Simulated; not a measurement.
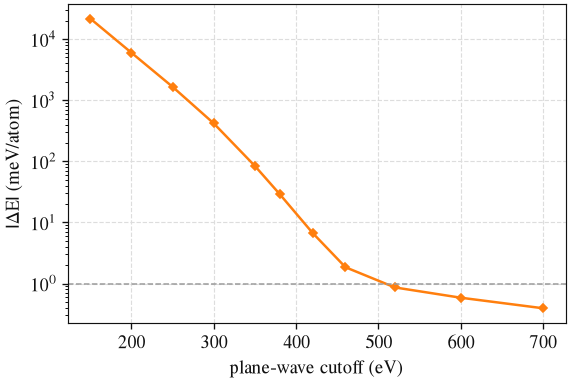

Scan of the plane-wave cutoff (density cutoff scaled with it).
- system: TiO2 (C2/c, 6 atoms in the cell)
- method: DFT LDA, scalar-relativistic, plane waves, PAW; 8×8×6 k-mesh, Gaussian smearing of 0.02 eV
ΔE is the free energy less its value at the largest setting, 850 eV.
Dashed lines or grey bands mark the tolerance: 1 meV/atom.
The atoms sit off their equilibrium sites.
Values: 150 eV, 200 eV, 250 eV, 300 eV, 350 eV, 380 eV, 420 eV, 460 eV, 520 eV, 600 eV, 700 eV and 850 eV.

### What is enough for the free energy to 1 meV/atom?

The free energy is within 1 meV/atom of the largest setting's value from 520 eV on. It is off by 22000 meV/atom at 150 eV, 84 meV/atom at 350 eV and 1.8 meV/atom at 460 eV (always above it). The smaller bases give higher energies, which fall towards the limit as the basis grows.

Run times: 12 timed runs behind this (LDA single point; inputs of 6 atoms) needed 3 to 25 s of wall time each (median 9 s), on one thread of Intel Xeon at 2.5 GHz (Skylake/Cascade Lake) or virtual AMD Turin (Zen 5). The hosts were shared, and the program was a development build.
